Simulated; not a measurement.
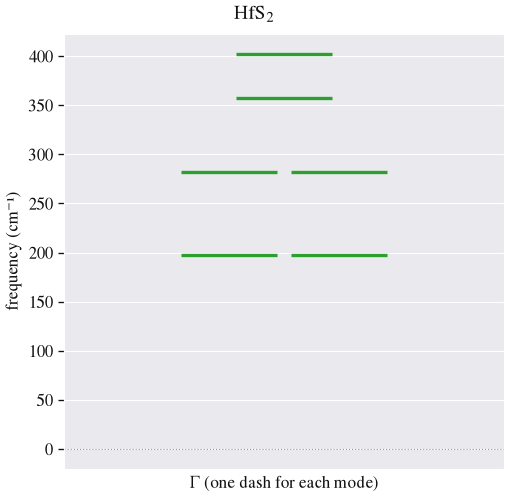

Figure. Zone-centre optical phonon frequencies (the three acoustic modes are left out) for HfS₂, space group P-3m1 (No. 164).

No frequency is imaginary, so the structure is stable to these displacements (zone-boundary modes weren't tested here). The highest mode lies at 402.2 cm⁻¹. The optical modes lie at 197.9 (×2), 281.8 (×2), 357.3, 402.2 cm⁻¹.

How it was computed, with an electronic-structure code: harmonic phonon frequencies at the zone centre with atoms at rest in the given cell, without the long-range term of polar modes, the three translations left out, imaginary frequencies are negative; plane waves with PAW datasets, Γ-centred k mesh. Level: LDA, no spin polarisation.

wave cutoff 420 eV; k mesh 12×12×8; occupations Fermi–Dirac; smearing width 0.15 eV; pressure 16 GPa; phonon method linear response.

Starting cell:
```
Hf S
1.0
     3.35549    0.00000    0.00000
    -1.67775    2.90594    0.00000
     0.00000    0.00000    5.16294
Hf S
1 2
Direct
  0.00000 0.00000 0.00000
  0.66667 0.33333 0.71065
  0.33333 0.66667 0.28935
```

Keep in mind: metal sensitive to the k mesh.

Input of the run:
```
crystal:
  lattice:
    - [3.3554932094, 0.0, 0.0]
    - [-1.6777466047, 2.9059423616, 0.0]
    - [0.0, 0.0, 5.1629399565]
  atoms:
    - { symbol: Hf, position: [0.0, 0.0, 0.0] }
    - { symbol: S, position: [0.6666666667, 0.3333333333, 0.7106503375] }
    - { symbol: S, position: [0.3333333333, 0.6666666667, 0.2893496625] }
basis:
  ecutwfc: 420
kpoints:
  mp_grid: { grid: [12, 12, 8] }
hamiltonian:
  xc: lda
scf:
  occupations: { method: fermi_dirac, width: 0.15 }
output:
  eigenvalues: true
phonons:
  method: dfpt
  eigenvectors: true
```

Command:
```bash
dft run input.yaml --threads 1 --pin off --max-ram 3072MiB --backend cpu --events-out ev --progress --plain --runs-dir out
```

Timing: the LDA phonon run behind this took 2.8 min on one thread of AMD EPYC 7R43 (Zen 3), with a peak memory of 1.4 GiB. The host was shared with other jobs. The program was a development build.
